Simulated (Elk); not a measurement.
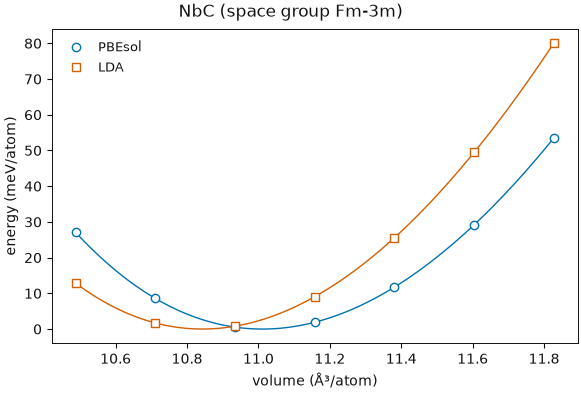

Computed with Elk 11.2.3 (patched build): all-electron LAPW DFT, no spin polarisation; energies at scaled volumes of the given cell, shape and fractions fixed, counted from the fit's minimum, third-order Birch-Murnaghan fit. All runs: no spin polarisation.

```tsv
setting	value
k mesh	10×10×10
occupations	Fermi–Dirac
smearing width	0.05 eV
potentials	APW+lo converged
```

Figure. Energy against volume, with one curve for each functional, for NbC (space group Fm-3m).

The fitted equilibrium volumes, smallest first, are LDA 10.843, PBEsol 11.011 Å³/atom. The fitted bulk moduli, smallest first, are PBEsol 320.8, LDA 334.1 GPa.

Of two timed runs behind this (inputs of 2 atoms), the shorter took 92 s of wall time and the longer 5.1 min, on 4 threads of AMD EPYC 9R45 (Zen 5) or Arm Neoverse N1. The hosts were shared with other jobs, which can slow a run.
